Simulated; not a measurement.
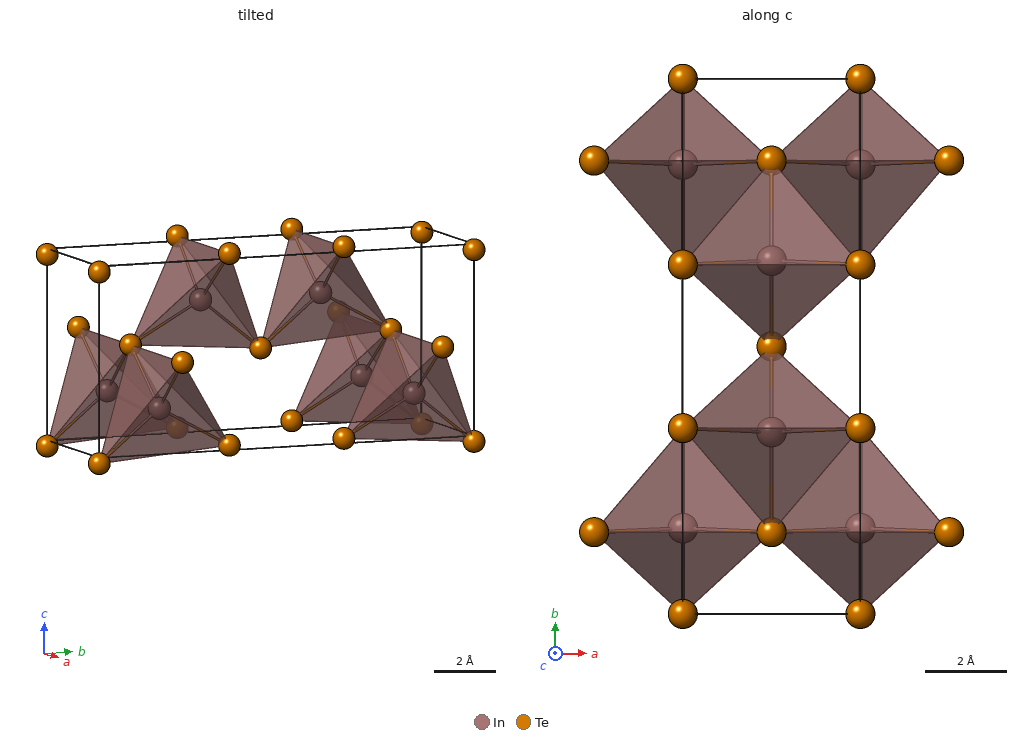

Shown here is a polyhedral view of the crystal, taken slightly off an axis and along the c axis. Thin lines show the conventional unit cell, with boundary atoms drawn in all their periodic places. Some atoms of the next cells are drawn as well.

In2Te3, space group Imm2 (No. 44), a = 4.420 Å, b = 13.323 Å, c = 6.348 Å, α = 90.00°, β = 90.00°, γ = 90.00°. Starting structure: a structure listed in the Materials Project. Earlier steps of the study, as a rule a relaxation of our own, may have changed the cell and positions, so they can lie some per cent off the listed ones. It was run through an electronic-structure code as a DFT input.

This one geometry was computed with an electronic-structure code (DFT, plane waves, PAW) at five levels of theory: PBE, PBE0, r2SCAN, HSE06 and r2SCAN0. It was relaxed beforehand with r2SCAN.

Q: Which level gives the highest pressure at this volume, and what does that say about its equilibrium volume?

A: Highest: PBE (1.1 GPa), which points to the largest equilibrium volume. Lowest, with the smallest volume: r2SCAN0 (-0.9 GPa). Levels within 0.5 GPa of each other can't be told apart.

Q: How does the band gap change with the level of theory?

A: PBE: a gap of 0.19 eV, indirect; r2SCAN: a gap of 0.56 eV, indirect; HSE06: a gap of 0.92 eV, indirect; PBE0: a gap of 1.54 eV, indirect; r2SCAN0: a gap of 1.77 eV, indirect.

Q: Collect the results in a table.

A:
| level | cutoff (eV) | k-mesh of the run's cell | gap (eV) | pressure (GPa) |
| --- | --- | --- | --- | --- |
| PBE | 420 | 8×8×8 | 0.19 | 1.1 |
| PBE0 | 420 | 4×4×4 | 1.54 | -0.3 |
| r2SCAN | 500 | 8×8×8 | 0.56 | 0.0 |
| HSE06 | 420 | 4×4×4 | 0.92 | -0.2 |
| r2SCAN0 | 500 | 4×4×4 | 1.77 | -0.9 |

Gaps are taken on the k-mesh or band path of each run.

Wall-clock times with 5 atoms in the input: PBE band structure, 28 s; r2SCAN single point, 46 s; HSE06 single point, 4.2 min; PBE0 single point, 4.6 min; r2SCAN0 single point, 6.9 min. They ran on 4 threads of Arm Neoverse V1. Launch command: `dft run input.yaml --threads 4 --pin off --max-ram 5529MiB --backend cpu --events-out ev --progress --plain --runs-dir out`. The times give a sense of scale, and aren't a controlled comparison. The hosts were shared with other jobs. The program was a development build.
